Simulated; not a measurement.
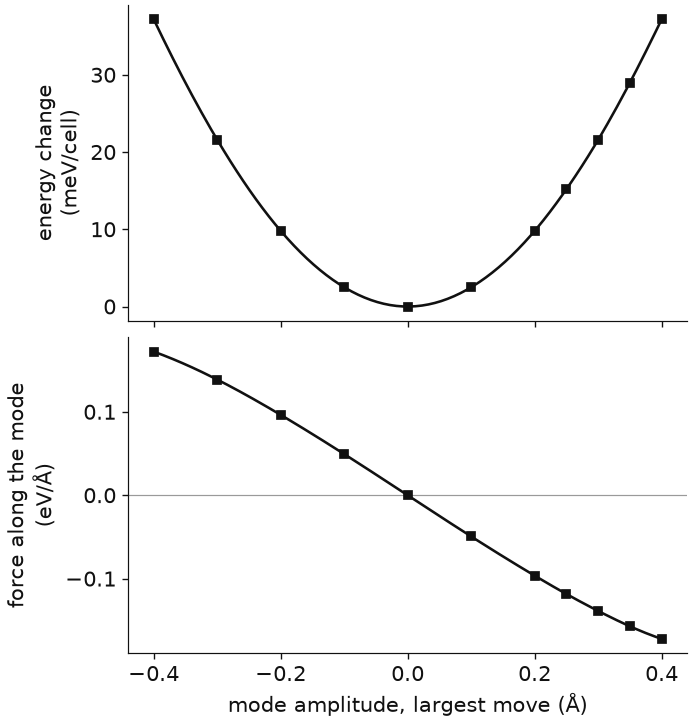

The picture above shows the energy change and force along the mode against mode amplitude for InSe, space group P6_3/mmc (No. 194).

Structure:
```
CELL_PARAMETERS angstrom
4.00585 0.00000 0.00000
-2.00293 3.46917 0.00000
0.00000 0.00000 17.00217
ATOMIC_POSITIONS crystal
In 0.33333 0.66667 0.16835
In 0.66667 0.33333 0.66835
In 0.33333 0.66667 0.33165
In 0.66667 0.33333 0.83165
Se 0.33333 0.66667 0.59313
Se 0.66667 0.33333 0.09313
Se 0.33333 0.66667 0.90687
Se 0.66667 0.33333 0.40687
```

Displacement pattern for amplitude 1 (x, y, z for each atom, in the order of the cell):
```csv
atom,x,y,z
In1,-1.00,0.00,0.00
In2,1.00,0.00,0.00
In3,-1.00,0.00,0.00
In4,1.00,0.00,0.00
Se5,0.99,0.00,0.00
Se6,-0.99,0.00,0.00
Se7,0.99,0.00,0.00
Se8,-0.99,0.00,0.00
```

Computed with an electronic-structure code: a normal mode of the cell frozen into a crystal at growing amplitude, by plane-wave density functional theory with PAW datasets, free energies less that of the undisturbed cell; scalar-relativistic. Level: PBEsol, no spin polarisation.

- wave cutoff: 420 eV
- k mesh: 12×12×2
- occupations: Gaussian
- smearing width: 0.05 eV
- k shift: (0, 0, 0) (mesh steps)
- start: relaxed

The points at mode amplitude −0.3, −0.1, 0.2 and 0.4 follow from computed ones by symmetry.

The numbers behind the figure:

```tsv
mode amplitude, largest move (Å)	energy change (meV/cell)	force along the mode (eV/Å)
-0.40	37.2	0.1722
-0.30	21.6	0.1387
-0.20	9.8	0.0964
-0.10	2.5	0.0494
0.00	0.0	0.0000
0.10	2.5	-0.0494
0.20	9.8	-0.0964
0.25	15.2	-0.1184
0.30	21.6	-0.1387
0.35	29.0	-0.1571
0.40	37.2	-0.1722
```

Time and hardware: 7 of the runs behind this (PBEsol single point; inputs of 8 atoms) needed 12 to 62 s of wall time each (median 57 s), on 2 threads of Intel Xeon Platinum 8375C (Ice Lake) or Intel Xeon Platinum 8488C (Sapphire Rapids). Launch command: `dft run input.yaml --threads 2 --pin off --max-ram 5120MiB --backend cpu --events-out ev --progress --plain --runs-dir out`. The hosts were shared, so the times are rough. The program was a development build.
